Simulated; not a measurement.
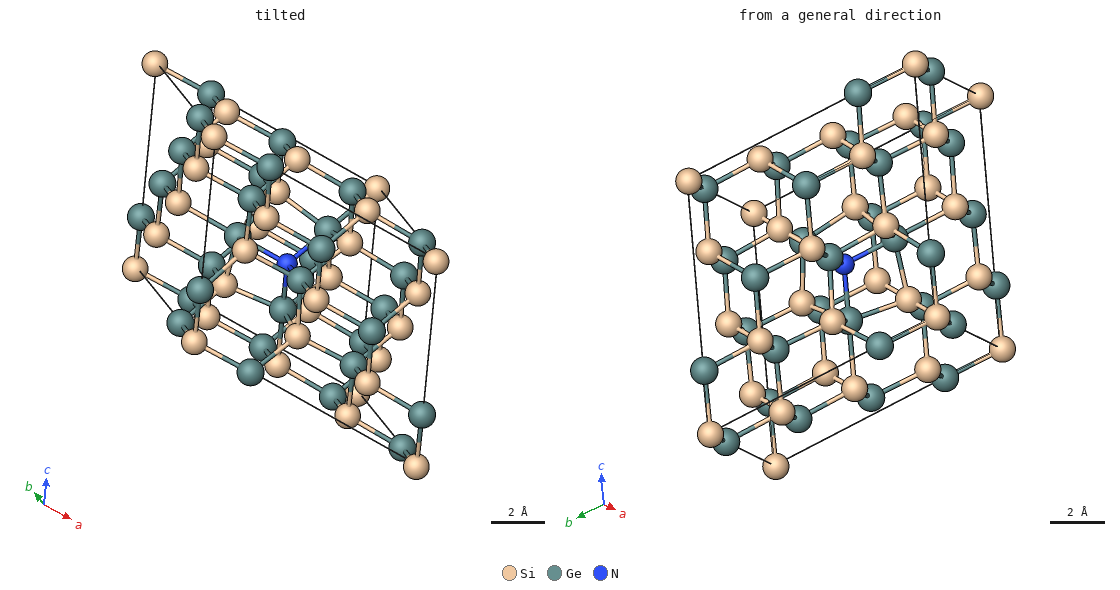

Shown here is a ball-and-stick view of the crystal, taken slightly off an axis and from a general direction. The parallelepiped is the supercell. The host is SiGe, in a cell of 32 sites, and the cell carries a charge of -1.

**How does this supercell depart from the perfect host?**

An interstitial nitrogen atom. It is bonded to four Ge in a tetrahedral arrangement at about 2.2 Å.

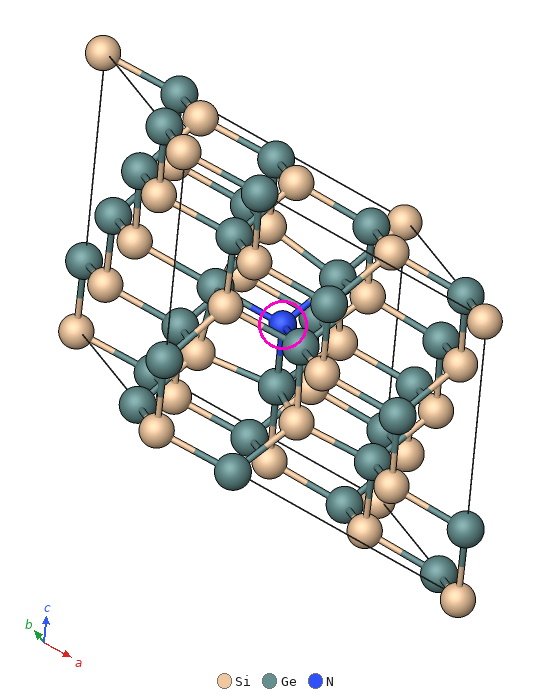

The same cell with a ring at the defect's site.

The atoms were relaxed in the host's cell with DFT PBE, scalar-relativistic, plane waves, PAW.

Run time: the PBE relaxation behind this (33 atoms in its input) needed 44 s on 4 threads (processor not recorded). The program was a development build.
